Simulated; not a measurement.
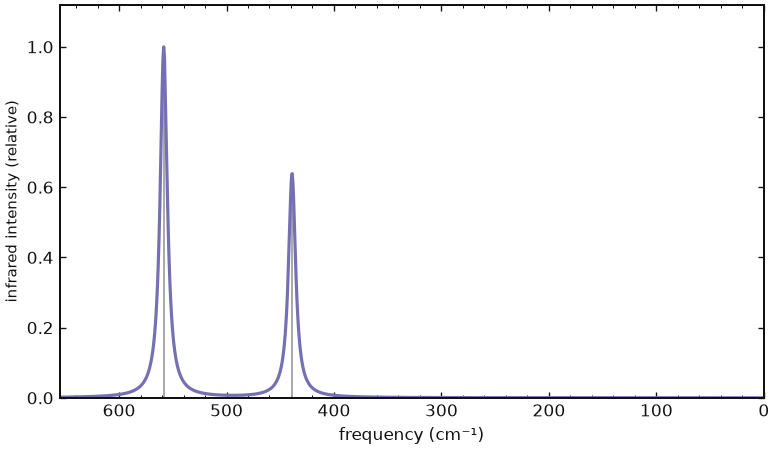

How it was computed, with an electronic-structure code: infrared-active and silent optical phonons at the zone centre of an insulator with atoms at rest in the given cell, intensity summed over the level, zero macroscopic field, imaginary frequencies are negative; PAW. Level: LDA, no spin polarisation.

- wave cutoff: 420 eV
- k mesh: 12×12×6
- occupations: fixed
- pressure: 8 GPa

Starting cell:
```
Mg O
1.0
     3.39024    0.00000    0.00000
    -1.69512    2.93604    0.00000
     0.00000    0.00000    4.07471
Mg O
2 2
Direct
  0.66667 0.33333 0.75000
  0.33333 0.66667 0.25000
  0.66667 0.33333 0.25000
  0.33333 0.66667 0.75000
```

Caption: Infrared spectrum of the zone-centre phonons for MgO, space group P6_3/mmc (No. 194). Lines are broadened by Lorentzians of 8 cm⁻¹ full width; the spectrum is scaled to its strongest line. These are zero-field (TO) frequencies; inactive modes don't show.

The strongest infrared line is at 558.4 cm⁻¹, followed by 439.0 (64 % of it).

Time and hardware: the LDA phonon run behind this took 2.1 min on one thread of Intel Xeon Platinum 8488C (Sapphire Rapids), with a peak memory of 1.1 GiB. The host was shared, and the program was a development build.
